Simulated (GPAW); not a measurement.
# RuN (F-43m) in GPAW: convergence with k mesh

Aim: find how far k mesh must go before the results for RuN settle, at PBE. This setting moves, with any that are tied to it; all else stays.

All numbers are computed with GPAW 26.7.0; they aren't measurements. Logs are shortened: lines on timing, memory, paths and dates and some standing lists are left out, and cuts for length are marked. The log counts tension as positive stress, the text compression.

## Step 1: The structure

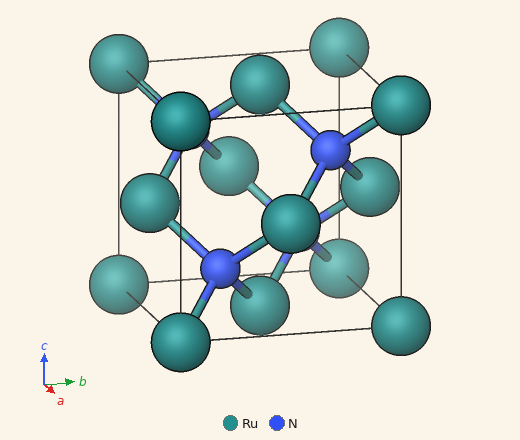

The structure, seen slightly off an axis (ruthenium teal, nitrogen blue).

The cell comes from a database or a generator and needn't be the stable form of this composition.

## Step 2: With k mesh 2 × 2 × 2

Contents of run.py:

```python
from ase.dft.bandgap import bandgap
from ase.io import read, write
from ase.units import GPa
from gpaw import GPAW, PW

atoms = read('POSCAR')

calc = GPAW(mode=PW(800),
            xc='PBE',
            kpts={'size': (2, 2, 2), 'gamma': True},
            occupations={'name': 'fermi-dirac', 'width': 0.05},
            nbands=21,
            convergence={'density': 1e-05, 'energy': 1e-05},
            maxiter=100,
            txt='gpaw.txt')
atoms.calc = calc
energy = atoms.get_potential_energy()
forces = atoms.get_forces()
stress = atoms.get_stress()
calc.write('gs.gpw')
write('result.traj', atoms)
print(f'Energy: {energy:.6f} eV')
print('Forces (eV/A):')
print(forces.round(4))
print('Stress (GPa):', (stress / GPa).round(3))
print('Fermi level:', round(calc.get_fermi_level(), 4), 'eV')
print(f'Gap: {bandgap(calc)[0]:.4f} eV, direct: {bandgap(calc, direct=True)[0]:.4f} eV')
```

Contents of POSCAR:

```
RuN
1.0
    0.0000000000      2.2821370000      2.2821370000
    2.2821370000      0.0000000000      2.2821370000
    2.2821370000      2.2821370000      0.0000000000
Ru N
1 1
Direct
    0.0000000000      0.0000000000      0.0000000000
    0.2500000000      0.2500000000      0.2500000000
```

Potentials or basis: GPAW PAW data sets (gpaw-data 1.2.1), pw.

On the command line:

```console
$ OMP_NUM_THREADS=1 python run.py
```

gpaw.txt:

```text
__  _  _
 | _ |_)|_||  |
 |__||  | ||/\| - 26.7.0

Input parameters:
  mode=PW(ecut=800.0),
  convergence={'density': 1e-05, 'energy': 1e-05},
  kpts=MonkhorstPack(size=(2, 2, 2), gamma=True),
  maxiter=100,
  nbands=21,
  occupations=Occupations(name='fermi-dirac', width=0.05),
  xc=XC(name='PBE')

Diagonalizing LCAO Hamiltonian
Converting LCAO to pw mode

           N
       Ru

Atoms  # Å, Bohr magnetons
|   | symbol |        x |        y |        z |    initial magnetic moments |
|---|--------|----------|----------|----------|-----------------------------|
| 0 |     Ru | 0.000000 | 0.000000 | 0.000000 | ( 0.0000,  0.0000,  0.0000) |
| 1 |      N | 1.141069 | 1.141069 | 1.141069 | ( 0.0000,  0.0000,  0.0000) |

Unit cell  # Å
| periodic |        x |        y |        z |  lengths |    angles |
|----------|----------|----------|----------|----------|-----------|
|      yes | 0.000000 | 2.282137 | 2.282137 | 3.227429 | 60.000000 |
|      yes | 2.282137 | 0.000000 | 2.282137 | 3.227429 | 60.000000 |
|      yes | 2.282137 | 2.282137 | 0.000000 | 3.227429 | 60.000000 |

Number of symmetries: 24
Symmetry operations  # r_c * U_cc + t_c -> r_c
|    | kind |            matrix            |
|----|------|------------------------------|
|  0 |  E   |  1, 0, 0,  0, 1, 0,  0, 0, 1 |
|  1 |  σ   |  1, 0, 0,  0, 0, 1,  0, 1, 0 |
|  2 |  σ   |  1, 0,-1,  0, 1,-1,  0, 0,-1 |
|  3 |  C3  |  1, 0,-1,  0, 0,-1,  0, 1,-1 |
|  4 |  C3  |  1,-1, 0,  0,-1, 1,  0,-1, 0 |
|  5 |  σ   |  1,-1, 0,  0,-1, 0,  0,-1, 1 |
|  6 |  σ   |  0, 1, 0,  1, 0, 0,  0, 0, 1 |
|  7 |  C3  |  0, 1, 0,  0, 0, 1,  1, 0, 0 |
|  8 |  C2  |  0, 1,-1,  1, 0,-1,  0, 0,-1 |
|  9 |  S4  |  0, 1,-1,  0, 0,-1,  1, 0,-1 |
| 10 |  C3  |  0, 0, 1,  1, 0, 0,  0, 1, 0 |
| 11 |  σ   |  0, 0, 1,  0, 1, 0,  1, 0, 0 |
| 12 |  S4  |  0, 0,-1,  1, 0,-1,  0, 1,-1 |
| 13 |  C3  |  0, 0,-1,  0, 1,-1,  1, 0,-1 |
| 14 |  S4  |  0,-1, 1,  1,-1, 0,  0,-1, 0 |
| 15 |  C2  |  0,-1, 1,  0,-1, 0,  1,-1, 0 |
| 16 |  C3  |  0,-1, 0,  1,-1, 0,  0,-1, 1 |
| 17 |  S4  |  0,-1, 0,  0,-1, 1,  1,-1, 0 |
| 18 |  S4  | -1, 1, 0, -1, 0, 1, -1, 0, 0 |
| 19 |  C3  | -1, 1, 0, -1, 0, 0, -1, 0, 1 |
| 20 |  C3  | -1, 0, 1, -1, 1, 0, -1, 0, 0 |
| 21 |  S4  | -1, 0, 1, -1, 0, 0, -1, 1, 0 |
| 22 |  σ   | -1, 0, 0, -1, 1, 0, -1, 0, 1 |
| 23 |  C2  | -1, 0, 0, -1, 0, 1, -1, 1, 0 |

BZ-sampling:
  Number of BZ points: 8
  Number of IBZ points: 3

  Monkhorst-Pack size: [2, 2, 2]
  Monkhorst-Pack shift: [0.25, 0.25, 0.25]

K-points  # in reciprocal-cell coordinates
|   |                                coordinates |     weight |
|---|--------------------------------------------|------------|
| 0 | (  0.00000000,   0.00000000,   0.00000000) | 0.12500000 |
| 1 | (  0.50000000,   0.50000000,   0.00000000) | 0.37500000 |
| 2 | (  0.50000000,   0.50000000,   0.50000000) | 0.50000000 |

Plane wave coefficients: 1243
Cutoff: 800.0 eV

Spin-components: 1 (collinear spins)
Bands:           21
Projectors:      11
Spin-degeneracy: 2
Datatype:        complex128

Parallelization:
  kpt:    1
  domain: 1
  band:   1

Density:
  Valence electrons: 21.0
  Components: 1
  Grid points: [24 24 24]
  Charge: 0.0  # |e|

Potential:
  Grid points: [24 24 24]

species:
  Ru:
    name:    Ruthenium
    Z:       44.0
    valence: 16
    core:    28
    charge:  0.0  # [|e|]
    compensation charges:
      type: gauss
      rc: 0.39  # [Å]
      lmax: 2
    cutoffs:
      filter: 2.16  # [Å]
      core: 1.30  # [Å]
    projectors
    | kind |    occ | energy [eV] | rcut [Å] |
    |------|--------|-------------|----------|
    |   4s |  2.000 |     -76.316 |    1.281 |
    |   5s |  1.000 |      -4.236 |    1.281 |
    |   4p |  6.000 |     -46.423 |    1.286 |
    |   5p |  0.000 |      -0.913 |    1.286 |
    |   4d |  7.000 |      -5.203 |    1.254 |
    |    d |        |      22.008 |    1.254 |

    Using partial waves for Ru as LCAO basis

  N:
    name:    Nitrogen
    Z:       7.0
    valence: 5
    core:    2
    charge:  0.0  # [|e|]
    compensation charges:
      type: gauss
      rc: 0.18  # [Å]
      lmax: 2
    cutoffs:
      filter: 1.11  # [Å]
      core: 0.96  # [Å]
    projectors
    | kind |    occ | energy [eV] | rcut [Å] |
    |------|--------|-------------|----------|
    |   2s |  2.000 |     -18.583 |    0.603 |
    |   2p |  3.000 |      -7.089 |    0.529 |
    |    s |        |       8.629 |    0.603 |
    |    p |        |      20.123 |    0.529 |
    |    d |        |       0.000 |    0.577 |

    Using partial waves for N as LCAO basis

Reference energy: -124726.846487  # eV

eigensolver:
  PPCG
  Converge bands: occupied
  niter=2

density mixing:
  MSR1-Mixer
  Pratt-step length: 0.05
  Maximum mixing coefficient: 0.75
  Old densities: 10
  SVD Regularization: 0.005
  Good broyden scale: 1.0
  Trust region scale: 1.0
  Backstep threshold: 4.0
  History deletion threshold: 6.0
  Fourier metric: weight=20.0, sigma=0.015

occupation numbers:
  Fermi-Dirac:
    width: 0.0500  # eV

poisson solver:
  ecut: 6400.0  # eV

xc functional:
  name: PBE with 2 nearest neighbor stencil

convergence criteria:
- Maximum integral of absolute [dens]ity change: 1e-05 electrons / valence electron
- Maximum [total energy] change in last 3 cyles: 1e-05 eV / valence electron
- Maximum integral of absolute [eigenst]ate change: 4e-08 eV^2 / valence electron
maximum number of iterations: 100

SCF iterations
|iter     | |      energy | eigst |  dens |
|---------|-|-------------|-------|-------|
|iter:   1| |  -18.170694 | +0.20 |       |
|iter:   2| |  -17.120325 | -1.92 | -0.90 |
|iter:   3| |  -16.010946 | -1.81 | -1.02 |
|iter:   4| |  -15.985280 | -3.25 | -1.59 |
|iter:   5| |  -15.982112 | -3.11 | -1.78 |
|iter:   6| |  -15.981976 | -4.31 | -2.54 |
|iter:   7| |  -15.982031c| -5.93 | -3.20 |
|iter:   8| |  -15.982040c| -6.40 | -3.65 |
|iter:   9| |  -15.982040c| -7.51c| -4.71 |
|iter:  10| |  -15.982040c| -7.96c| -5.17c|

Converged in 10 steps
Energy contributions relative to reference atoms: (reference = -124726.846487)

Energy contributions:
  Kinetic:          20.606870
  Coulomb:         -21.987204
  Zero:             -0.387229
  External:          0.000000
  Xc:              -14.214371
  Entropy:          -0.000212
  Spinorbit:         0.000000
  ----------------------------
  Free energy:     -15.982146
  Extrapolated:    -15.982040

dipole moment: (-17.075804, -17.075804, -17.075804)  # |e|*Ang

Fermi level: 10.168
Eigenvalues  # (at kpt = [0.000, 0.000, 0.000])
| band index |      eig [eV] | occ [0-2] |
|------------|---------------|-----------|
|          0 |       -62.566 |     2.000 |
|        ... |               |           |
|          2 |       -32.606 |     2.000 |
|          3 |       -32.606 |     2.000 |
|          4 |        -6.559 |     2.000 |
|          5 |         3.350 |     2.000 |
|          6 |         3.350 |     2.000 |
|          7 |         3.350 |     2.000 |
[... 8 lines left out ...]
|         16 |        24.933 |     0.000 |
|         17 |        28.298 |     0.000 |
|        ... |               |           |
|         20 |        31.693 |     0.000 |

No gap
No difference between direct/indirect transitions

Forces  # eV/Ang
|       x |        y |        z |
|---------|----------|----------|
| 0.00000 | -0.00000 | -0.00000 |  # Ru   0
| 0.00000 |  0.00000 |  0.00000 |  # N    1

Stress tensor  # eV/Ang^3
|         x |         y |         z |
|-----------|-----------|-----------|
| -0.110316 |  0.000000 | -0.000000 |
|  0.000000 | -0.110316 |  0.000000 |
| -0.000000 |  0.000000 | -0.110316 |

# Writing to gs.gpw (mode='')
```

It took 4.7 s on 1 thread of Arm Neoverse V1, shared host; peak memory 0.15 GiB.

What came out:

* Free energy: -15.9821 eV
* Pressure: 17.7 GPa
* Band gap on the k mesh: none (metal or under the smearing width)

## Step 3: With k mesh 3 × 3 × 3

run.py: that of step 2 with these lines changed.

```diff
@@ -9,3 +9,3 @@
             xc='PBE',
-            kpts={'size': (2, 2, 2), 'gamma': True},
+            kpts={'size': (3, 3, 3), 'gamma': True},
             occupations={'name': 'fermi-dirac', 'width': 0.05},
```

POSCAR is that of step 2.

Potentials or basis: GPAW PAW data sets (gpaw-data 1.2.1), pw.

On the command line:

```console
$ OMP_NUM_THREADS=1 python run.py
```

Run time: 5.3 s. Hardware: 1 thread of Arm Neoverse V1, shared host; peak memory 0.15 GiB.

What came out:

```
Free energy            : -17.3326 eV
Pressure               : -4.4 GPa
Band gap on the k mesh : none (metal or under the smearing width)
```

## Step 4: With k mesh 4 × 4 × 4

run.py: that of step 3 with these lines changed.

```diff
@@ -9,3 +9,3 @@
             xc='PBE',
-            kpts={'size': (3, 3, 3), 'gamma': True},
+            kpts={'size': (4, 4, 4), 'gamma': True},
             occupations={'name': 'fermi-dirac', 'width': 0.05},
```

POSCAR is that of step 3.

On the command line:

```console
$ OMP_NUM_THREADS=1 python run.py
```

It took 7.7 s on 1 thread of Arm Neoverse V1, shared host; peak memory 0.16 GiB.

What came out:

- Free energy: -17.4211 eV
- Pressure: -3.5 GPa
- Band gap on the k mesh: none (metal or under the smearing width)

## Step 5: With k mesh 5 × 5 × 5

run.py: that of step 4 with these lines changed.

```diff
@@ -9,3 +9,3 @@
             xc='PBE',
-            kpts={'size': (4, 4, 4), 'gamma': True},
+            kpts={'size': (5, 5, 5), 'gamma': True},
             occupations={'name': 'fermi-dirac', 'width': 0.05},
```

POSCAR is that of step 4.

On the command line:

```console
$ OMP_NUM_THREADS=1 python run.py
```

Wall time 8.9 s (1 thread of Arm Neoverse V1, shared host); peak memory 0.16 GiB.

The run converged. Its results:

```
Free energy            : -17.3765 eV
Pressure               : -3.6 GPa
Band gap on the k mesh : none (metal or under the smearing width)
```

## Step 6: With k mesh 6 × 6 × 6

run.py: that of step 5 with these lines changed.

```diff
@@ -9,3 +9,3 @@
             xc='PBE',
-            kpts={'size': (5, 5, 5), 'gamma': True},
+            kpts={'size': (6, 6, 6), 'gamma': True},
             occupations={'name': 'fermi-dirac', 'width': 0.05},
```

POSCAR is that of step 5.

Potentials or basis: GPAW PAW data sets (gpaw-data 1.2.1), pw.

On the command line:

```console
$ OMP_NUM_THREADS=1 python run.py
```

Run time: 12 s. Hardware: 1 thread of Arm Neoverse V1, shared host; peak memory 0.16 GiB.

It converged, with:

| Quantity | Value |
| --- | --- |
| Free energy | -17.4082 eV |
| Pressure | -4.2 GPa |
| Band gap on the k mesh | none (metal or under the smearing width) |

## Step 7: With k mesh 8 × 8 × 8

run.py: that of step 6 with these lines changed.

```diff
@@ -9,3 +9,3 @@
             xc='PBE',
-            kpts={'size': (6, 6, 6), 'gamma': True},
+            kpts={'size': (8, 8, 8), 'gamma': True},
             occupations={'name': 'fermi-dirac', 'width': 0.05},
```

POSCAR is that of step 6.

On the command line:

```console
$ OMP_NUM_THREADS=1 python run.py
```

Wall time 21 s (1 thread of Arm Neoverse V1, shared host); peak memory 0.17 GiB.

The run converged. Its results:

```yaml
Free_energy: -17.3903 eV
Pressure: -4.0 GPa
Band_gap_on_the_k_mesh: none (metal or under the smearing width)
```

## Step 8: With k mesh 9 × 9 × 9

run.py: that of step 7 with these lines changed.

```diff
@@ -9,3 +9,3 @@
             xc='PBE',
-            kpts={'size': (8, 8, 8), 'gamma': True},
+            kpts={'size': (9, 9, 9), 'gamma': True},
             occupations={'name': 'fermi-dirac', 'width': 0.05},
```

POSCAR is that of step 7.

On the command line:

```console
$ OMP_NUM_THREADS=1 python run.py
```

It took 24 s on 1 thread of Arm Neoverse V1, shared host; peak memory 0.17 GiB.

The run converged. Its results:

```yaml
Free_energy: -17.3930 eV
Pressure: -3.8 GPa
Band_gap_on_the_k_mesh: none (metal or under the smearing width)
```

## Step 9: With k mesh 11 × 11 × 11

run.py: that of step 8 with these lines changed.

```diff
@@ -9,3 +9,3 @@
             xc='PBE',
-            kpts={'size': (9, 9, 9), 'gamma': True},
+            kpts={'size': (11, 11, 11), 'gamma': True},
             occupations={'name': 'fermi-dirac', 'width': 0.05},
```

POSCAR is that of step 8.

Potentials or basis: GPAW PAW data sets (gpaw-data 1.2.1), pw.

On the command line:

```console
$ OMP_NUM_THREADS=1 python run.py
```

It took 37 s on 1 thread of Arm Neoverse V1, shared host; peak memory 0.18 GiB.

It converged, with:

- Free energy: -17.3917 eV
- Pressure: -3.8 GPa
- Band gap on the k mesh: none (metal or under the smearing width)

## Step 10: With k mesh 13 × 13 × 13

run.py: that of step 9 with these lines changed.

```diff
@@ -9,3 +9,3 @@
             xc='PBE',
-            kpts={'size': (11, 11, 11), 'gamma': True},
+            kpts={'size': (13, 13, 13), 'gamma': True},
             occupations={'name': 'fermi-dirac', 'width': 0.05},
```

POSCAR is that of step 9.

On the command line:

```console
$ OMP_NUM_THREADS=1 python run.py
```

Run time: 52 s. Hardware: 1 thread of Arm Neoverse V1, shared host; peak memory 0.2 GiB.

Results (log left out):

| Property | Result |
| --- | --- |
| Free energy | -17.3905 eV |
| Pressure | -3.8 GPa |
| Band gap on the k mesh | none (metal or under the smearing width) |

## Step 11: The series at a glance

```tsv
k mesh	energy less the tightest run, at zero smearing (meV/atom)	pressure (GPa)	SCF cycles	CPU time (s)	peak memory (GiB)
2 × 2 × 2	701.69	17.67	10	4.7	0.15
3 × 3 × 3	30.01	-4.44	10	5.3	0.15
4 × 4 × 4	-15.79	-3.51	10	7.7	0.16
5 × 5 × 5	7.58	-3.62	10	8.9	0.16
6 × 6 × 6	-9.23	-4.21	9	12	0.16
8 × 8 × 8	1.18	-3.96	10	21	0.17
9 × 9 × 9	-2.10	-3.81	10	24	0.17
11 × 11 × 11	-1.00	-3.82	10	37	0.18
13 × 13 × 13	0.00	-3.82	9	52	0.2
```

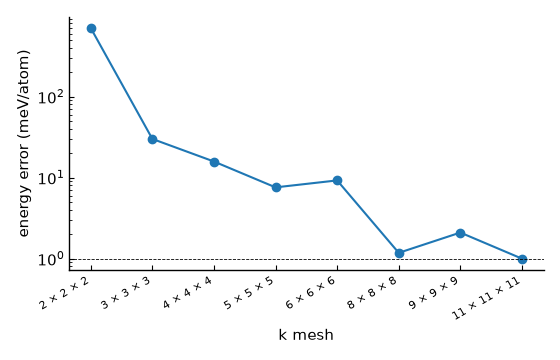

Size of the energy error against the tightest run, which is left out; errors under 0.01 meV/atom are drawn at 0.01, and the dashed line marks 1 meV/atom.

Against the tightest run, the energy stays within 1 meV/atom from 11 × 11 × 11 on; the pressure stays within 0.1 GPa from 9 × 9 × 9 on. Meshes of other sizes hit other points, so gaps and Fermi surfaces needn't settle smoothly. The tightest run that finished is the yardstick and may itself not be fully converged.
